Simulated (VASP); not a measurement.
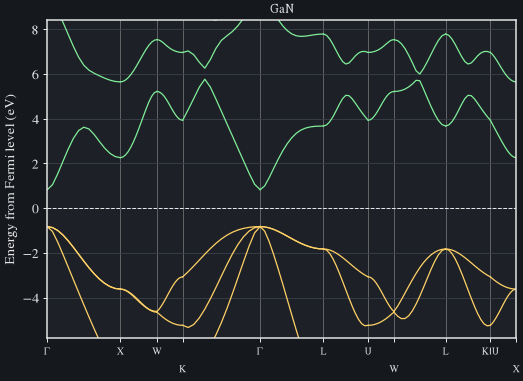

Band structure. Energies are counted from the Fermi level, put mid-gap where there is a gap.

> Which Bravais lattice do the labels of the path belong to?

A face-centred cubic lattice: the path Γ–X–W–K–Γ–L–U–W–L–K|U–X runs through the special points of its Brillouin zone.

System: zincblende GaN, space group F-43m, 2 atoms in the primitive cell.

```
Ga N
1.0
     0.00000    2.24885    2.24885
     2.24885    0.00000    2.24885
     2.24885    2.24885    0.00000
Ga N
1 1
Direct
  0.00000 0.00000 0.00000
  0.75000 0.75000 0.75000
```

Level of theory: PBEsol, VASP PAW PBE potentials, release 64 (Ga_d, N), no spin polarisation, no spin-orbit coupling, 3×3×3 k mesh, 520 eV cutoff; code VASP 6.6.1.

> What does the band structure say about the gap?

The material is gapped. The gap along this path is 1.65 eV and direct: both edges lie at Γ.

> How much do the top valence band and the lowest conduction band disperse along the path?

The top valence band spans 3.8 eV and the lowest conduction band 4.9 eV.

> How many bands meet at the valence-band top?

Three bands meet at the valence-band top at Γ: it is triply degenerate (spin aside).

The k mesh is coarse (spacing up to 0.81 Å⁻¹), so the values aren't converged. The PAW data sets were made with another functional. LDA, GGA and most meta-GGA functionals understate gaps. The usual form of GaN is wurtzite. The cell was derived from a database entry in an earlier step, so it needn't be the measured one.

The PBEsol band structure behind this (2 atoms in its input) took 16 s of wall time on one MPI rank of Intel Xeon Platinum 8259CL (Skylake/Cascade Lake). The command was `mpirun -np 1 vasp_std > vasp.out`. The host was shared, so the time is rough.
